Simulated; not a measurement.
W2N

```yaml
crystal:
  lattice:
    - [1.40123, -2.42701, 0.00000]
    - [1.40123, 2.42701, 0.00000]
    - [0.00000, 0.00000, 18.95168]
  atoms:
    - { symbol: W, position: [0.00000, 0.00000, 0.67764] }
    - { symbol: W, position: [0.00000, 0.00000, 0.53780] }
    - { symbol: W, position: [0.66667, 0.33333, 0.84946] }
    - { symbol: W, position: [0.33333, 0.66667, 0.36598] }
    - { symbol: W, position: [0.66667, 0.33333, 0.07142] }
    - { symbol: W, position: [0.33333, 0.66667, 0.22316] }
    - { symbol: N, position: [0.00000, 0.00000, 0.14729] }
    - { symbol: N, position: [0.66667, 0.33333, 0.74647] }
    - { symbol: N, position: [0.33333, 0.66667, 0.46896] }
```

Space group P3m1; a cell that goes back to a database of computed crystals (as listed there, or changed since), not necessarily the ambient phase; not relaxed (largest force 1.1 eV/Å); computed pressure about −4 GPa in this cell; computed without spin polarisation.

Method: DFT PBEsol, scalar-relativistic, plane waves, PAW.

### What will maps of the valence pseudo-density and electron localisation function show?

W–N (1.95 Å): ρ at the midpoint is about 1.1 e/Å³; the ELF peaks at about 0.85 in the valence shell of N, 0.6 Å from its nucleus, and drops to about 0.35 between the two atoms.
W–W (2.65 Å): ρ at the midpoint is about 0.59 e/Å³; the ELF peaks at about 0.65 between the atoms.
W–N (2.08 Å): the density is about 0.8 e/Å³ at the midpoint; the ELF peaks at about 0.80 in the valence shell of N, 0.6 Å from its nucleus, and is about 0.25 at the midpoint.
W–N (2.16 Å): ρ is about 0.65 e/Å³ halfway; the ELF peaks at about 0.80 in the valence shell of N, 0.6 Å from its nucleus, and is about 0.20 at the midpoint.

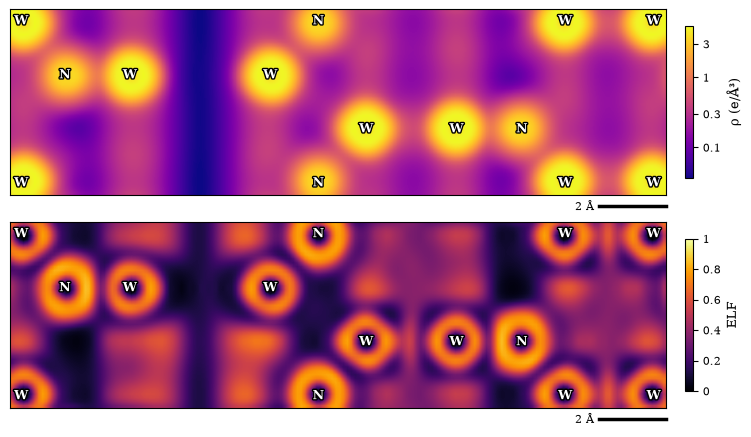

Computed valence pseudo-density and electron localisation function on the (110) plane of the conventional cell, in this order. 

Run time: the PBEsol single point behind this (9 atoms in its input) took 25 s of wall time on 2 threads of Intel Xeon Platinum 8488C (Sapphire Rapids), with a peak memory of 0.74 GiB. Launch command: `dft run input.yaml --threads 2 --pin off --max-ram 5120MiB --backend cpu --events-out ev --progress --plain --runs-dir out`. The host was shared, and the program was a development build.
